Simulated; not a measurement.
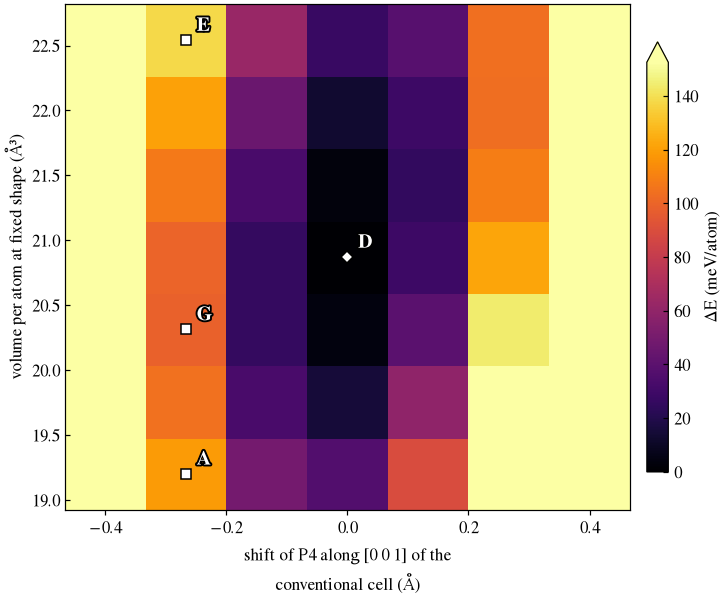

CaCd₂P₂ (P-3m1, No. 164; 5 atoms in the cell). The energy is mapped over a free internal coordinate and the cell. First axis: shift of P4 along [0 0 1] of the conventional cell, Cartesian (0 0 1), its symmetry partners moved as symmetry demands (measured in the relaxed cell). Second axis: volume per atom at fixed shape. Nothing is relaxed (all other coordinates fixed). Grid: 7 × 7 points. Points are written as (first, second). Energies: meV/atom, counted from the lowest grid point. Theory: DFT LDA, scalar-relativistic, plane waves, PAW. Settings: cutoff 420 eV, k-mesh 9×9×4 in the order of the run's cell vectors, gaussian smearing 0.05 eV, no spin polarisation.

Drawn: one coloured cell a grid point, one colour for all values above the top of the scale, lettered points.

### What kind of point is each of D, G: minimum, saddle, maximum or slope?

D: minimum; G: on a slope. (In these two coordinates alone; a stationary point may lie a little off the grid point.)

### Rank the lettered points by energy, lowest first.

D (0 meV/atom), G (98 meV/atom), A (119 meV/atom), E (138 meV/atom).

Timing: the run behind this (5 atoms in its input) took 4.7 min on one thread of Intel Xeon Platinum 8375C (Ice Lake). Command: `dft run input.yaml --threads 1 --pin off --max-ram 2048MiB --backend cpu --events-out ev --progress --plain --runs-dir out`. The host was shared with other jobs. The program was a development build.
